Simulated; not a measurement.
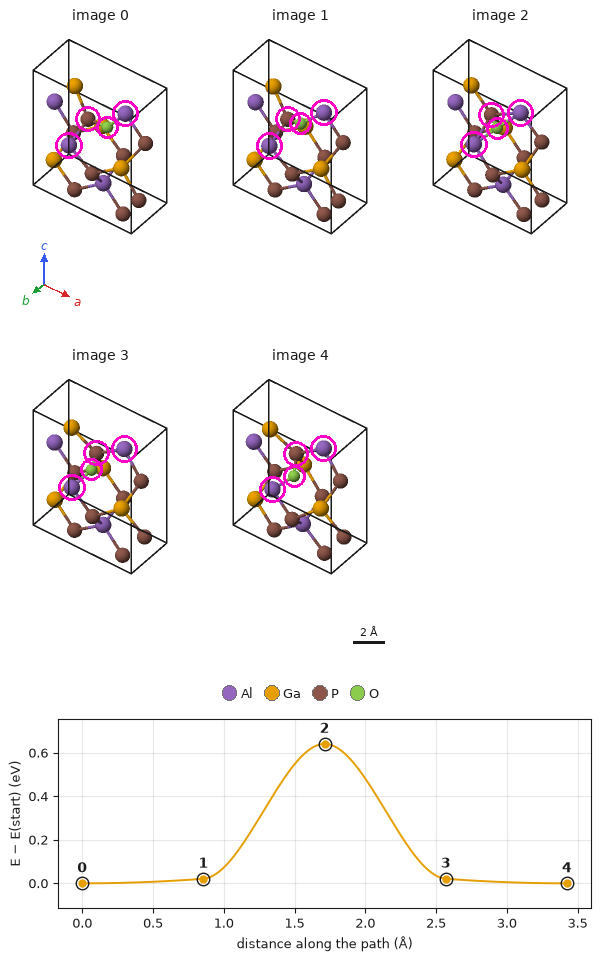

A search for the minimum-energy path of a defect cell of composition Al₄Ga₄P₈O (17 atoms in the cell) by the nudged elastic band. Images are numbered from 0 (start) to 4 (end). The picture is a ball-and-stick view of the simulation cell (origin moved), seen from a free direction. The atoms that move most are ringed. Bonds to atoms that aren't drawn are left out.

All numbers below come from DFT PBE, scalar-relativistic, plane waves, PAW.

The input:
```yaml
crystal:
  lattice:
    - [3.896075143, -3.896075143, 5.5019999376]
    - [-3.896075143, -3.896075143, -5.5019999376]
    - [3.896075143, 3.896075143, -5.5019999376]
  atoms:
    - { symbol: Al, position: [0.503248974, 0.994839981, 0.0007899277] }
    - { symbol: Al, position: [0.0001589009, 0.9974740536, 0.5017291431] }
    - { symbol: Al, position: [0.0441353182, 0.4955206965, -0.0080248515] }
    - { symbol: Al, position: [0.4711830385, 0.505493042, 0.4752763398] }
    - { symbol: Ga, position: [0.4998410991, 0.0081410109, 0.4939778306] }
    - { symbol: Ga, position: [-0.0075390634, 0.0131058924, 0.0015920699] }
    - { symbol: Ga, position: [0.0036455448, 0.4995247602, 0.5012694243] }
    - { symbol: Ga, position: [0.5240030346, 0.4838220912, 0.0089702377] }
    - { symbol: P, position: [0.7535000905, 0.1248969624, 0.3743381092] }
    - { symbol: P, position: [0.2452310005, 0.110926331, 0.8767740456] }
    - { symbol: P, position: [0.2299146228, 0.6328478258, 0.3515333836] }
    - { symbol: P, position: [0.7170378052, 0.6456049223, 0.8445885123] }
    - { symbol: P, position: [0.7455122928, 0.1347845357, 0.8695983071] }
    - { symbol: P, position: [0.2480632516, 0.1328262271, 0.3756618908] }
    - { symbol: P, position: [0.2947946726, 0.6243961343, 0.8731396107] }
    - { symbol: P, position: [0.7511704182, 0.6226838004, 0.380157948] }
    - { symbol: O, position: [0.8968177619, 0.6012786256, 0.83936753] }
basis:
  ecutwfc: 420
  xc_grid: 2
kpoints:
  mp_grid: { grid: [3, 3, 3], shift: [0.0, 0.0, 0.0] }
hamiltonian:
  xc: pbe
scf:
  occupations: { method: gaussian, width: 0.02 }
output:
  forces: true
neb:
  images: 3
  f_tol: 0.05
  max_iterations: 70
  order_check: false
  final_atoms:
    - { symbol: Al, position: [0.4957449105, 0.9974740536, -0.0026848473] }
    - { symbol: Al, position: [-0.0059499466, 0.994839981, 0.491591007] }
    - { symbol: Al, position: [0.0302167022, 0.505493042, 0.0343100036] }
    - { symbol: Al, position: [0.503545548, 0.4955206965, 0.4513853783] }
    - { symbol: Ga, position: [0.5141631803, 0.0081410109, 0.5082999118] }
    - { symbol: Ga, position: [0.0115138225, 0.0131058924, 0.0206449558] }
    - { symbol: Ga, position: [-0.0017446642, 0.4995247602, 0.4958792153] }
    - { symbol: Ga, position: [0.4748518535, 0.4838220912, -0.0401809435] }
    - { symbol: P, position: [0.7505588532, 0.1248969624, 0.3713968719] }
    - { symbol: P, position: [0.2341522854, 0.110926331, 0.8656953306] }
    - { symbol: P, position: [0.2813144422, 0.6328478258, 0.402933203] }
    - { symbol: P, position: [0.80101641, 0.6456049223, 0.9285671172] }
    - { symbol: P, position: [0.7571643363, 0.1328262271, 0.8847629755] }
    - { symbol: P, position: [0.2651862286, 0.1347845357, 0.3892722429] }
    - { symbol: P, position: [0.2425258524, 0.6226838004, 0.8715133822] }
    - { symbol: P, position: [0.7512565237, 0.6243961343, 0.3296014618] }
    - { symbol: O, position: [0.7619110956, 0.6012786256, 0.7044608637] }
```

Command:
```bash
dft run input.yaml --threads 4 --pin off --max-ram 10240MiB --backend cpu --events-out ev --progress --plain --runs-dir out
```

### Read off the barrier and say what moves.

The two ends have the same energy, and the highest point, image 2, lies 0.64 eV above the start. The O atom travels furthest, 1.05 Å from end to end, along [−1 0 −1], on a path that bends up to 0.63 Å away from the straight line. It doesn't move alone: P (0.65 Å) moves with it. The band is converged.

Limits of the set-up: the periodic images lie only 7.8 Å apart, so the values are limited by the cell's size.

Run time: a run of the PBE path search behind this (17 atoms in its input) took 7.3 min on 4 threads of AMD EPYC 7R43 (Zen 3), with a peak memory of 2 GiB. The host was shared with other jobs. The program was a development build.
